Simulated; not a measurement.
Read the following structure.

```
CELL_PARAMETERS angstrom
5.09197 0.00000 0.00000
-2.54599 4.40978 0.00000
0.00000 0.00000 3.23800
ATOMIC_POSITIONS crystal
Na 0.00000 0.00000 0.00000
Hg 0.33333 0.66667 0.50000
Hg 0.66667 0.33333 0.50000
```

Q: Summarise the structure in words.

A: It has the composition NaHg2. The atoms follow space group P6/mmm (No. 191); the Bravais lattice is primitive hexagonal. Type of structure: AlB₂ type. One cell contains 1 Na, 2 Hg, 3 atoms in all.

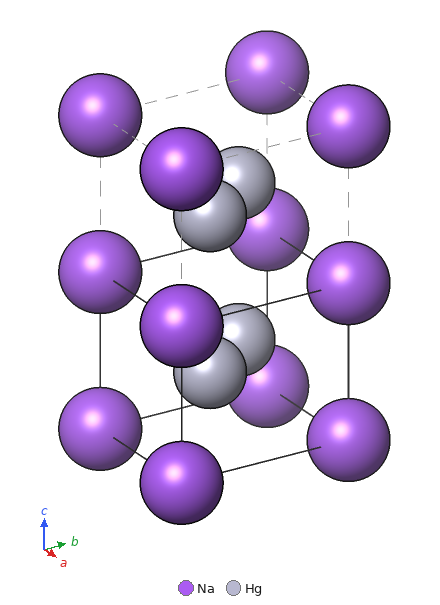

This spheres-only model is shown slightly off an axis. 1×1×2 cells are drawn; the solid outline is the conventional unit cell. Colours: sodium purple, mercury light grey.

The cell started as a structure as deposited in the Crystallography Open Database. A relaxation with DFT r2SCAN, scalar-relativistic, plane waves, PAW gave the geometry drawn.

A run of the r2SCAN cell relaxation behind this (3 atoms in its input) took 2.8 min of wall time on one thread of Arm Neoverse V1, with a peak memory of 0.7 GiB. The host was shared with other jobs. The program was a development build.
